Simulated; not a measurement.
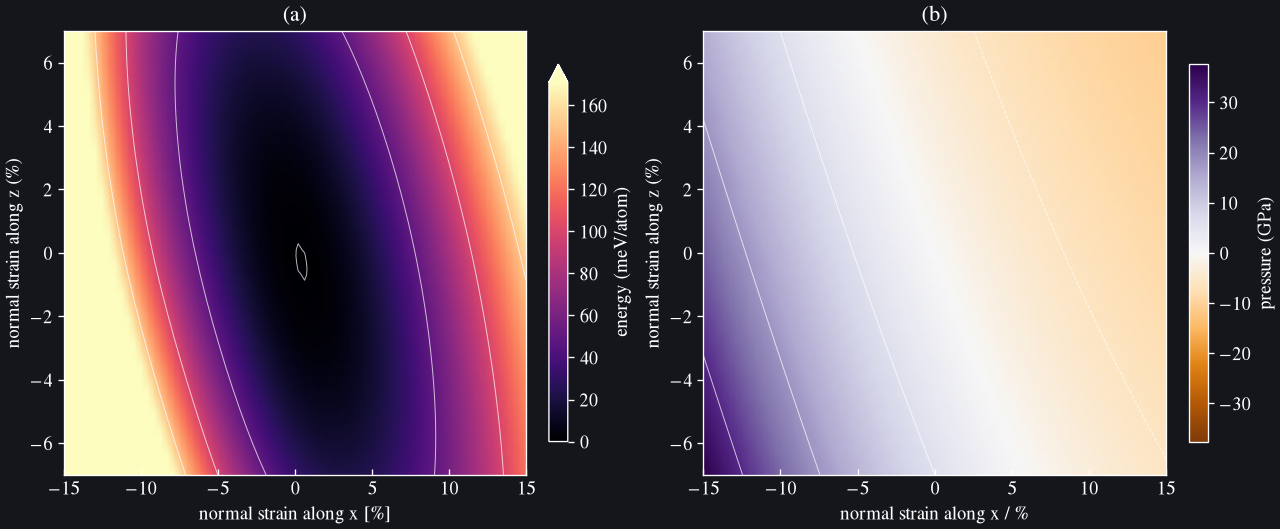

BiBrO (P4/nmm, No. 129; 6 atoms in the cell). The energy is mapped over two homogeneous strains (x along [1 0 0], y along [0 1 0], z along [0 0 1] of the conventional cell). The first coordinate is: normal strain along x; the second: normal strain along z. Nothing is relaxed (fractional coordinates fixed). The grid has 5 × 5 points. Points are written as (first, second). Energies: meV/atom, counted from the lowest grid point. The calculation used DFT PBEsol, scalar-relativistic, plane waves, PAW. Settings: cutoff 520 eV, k-mesh 8×8×4 in the order of the run's cell vectors, gaussian smearing 0.05 eV, no spin polarisation.

Panel (a) is the energy; panel (b) is the computed pressure, in GPa.

Drawn: a smooth colour map with a few white contour lines, one colour for all values above the top of the scale. Between grid points the surface is interpolated.

Q: How does the pressure vary over the map, and what is it at the lowest grid point?

A: It runs from −10.6 GPa at (15.0 %, 7.0 %) to 37.6 GPa at (−15.0 %, −7.0 %). At the lowest grid point, (0.0 %, 0.0 %), it is 0.0 GPa.

Run time: the run behind this (6 atoms in its input) took 8.8 min of wall time on 2 threads of Arm Neoverse N1. The command was `dft run input.yaml --threads 2 --pin off --max-ram 4096MiB --backend cpu --events-out ev --progress --plain --runs-dir out`. The host was shared, so the time is rough. The program was a development build.
